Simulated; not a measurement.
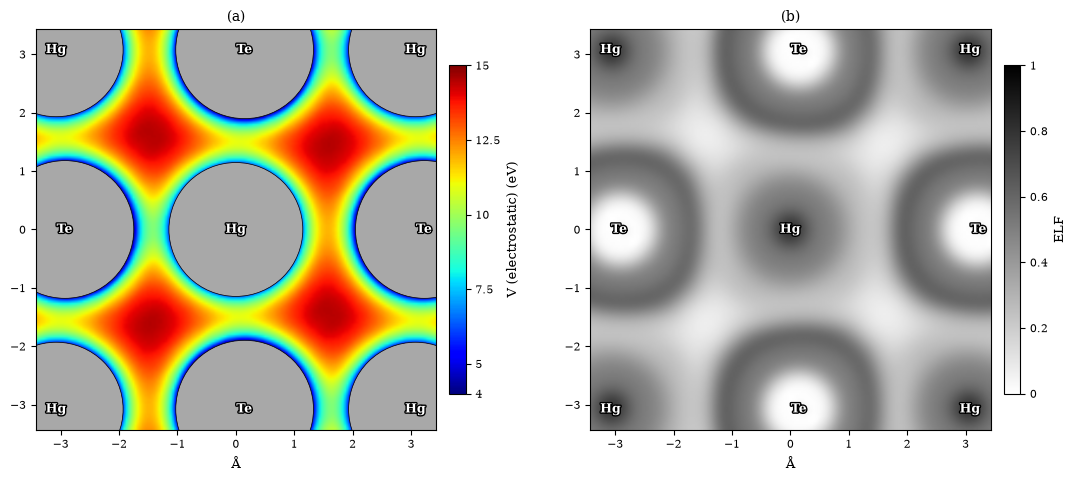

*HgTe. (a) electrostatic potential energy of an electron; (b) electron localisation function on the (110) plane of the conventional cell. Grey discs cover the atomic cores in the potential map.*

Space group I4mm; a structure from a database of computed crystals, not necessarily the ambient phase; changed on purpose from its base cell (one atom moved); computed pressure about −3 GPa in this cell.

Level of theory: DFT PBEsol, scalar-relativistic, plane waves, PAW.

Core electrons are frozen (PAW), and the valence fields are smoothed inside the atomic spheres.

**Interpret the plot.**

- The plane passes through Hg and Te nuclei.
- Hg–Te (2.93 Å): the ELF is about 0.40 at the midpoint and 0.25 at its lowest between the atoms (no localised pair shows between them).
- Hg–Te (3.08 Å): the ELF is about 0.35 at the midpoint and 0.25 at its lowest between the atoms (no localised pair shows between them).
- Hg–Te (3.23 Å): the ELF peaks at about 0.60 in the valence shell of Te, 1.3 Å from its nucleus, and drops to about 0.25 between the two atoms.
- The features right at Hg lie inside the PAW spheres, where the map follows smoothed inner orbitals and isn't to be read closely.
- Outside the cores the potential energy rises away from the atoms and is highest about 2.2 Å from the nearest atoms; its zero is arbitrary.

Run time: the PBEsol single point behind this (2 atoms in its input) needed 26 s of wall time on one thread (processor not recorded). Launch command: `dft run input.yaml --threads 1 --pin off --max-ram 1331MiB --backend cpu --events-out ev --progress --plain --runs-dir out`. The program was a development build.
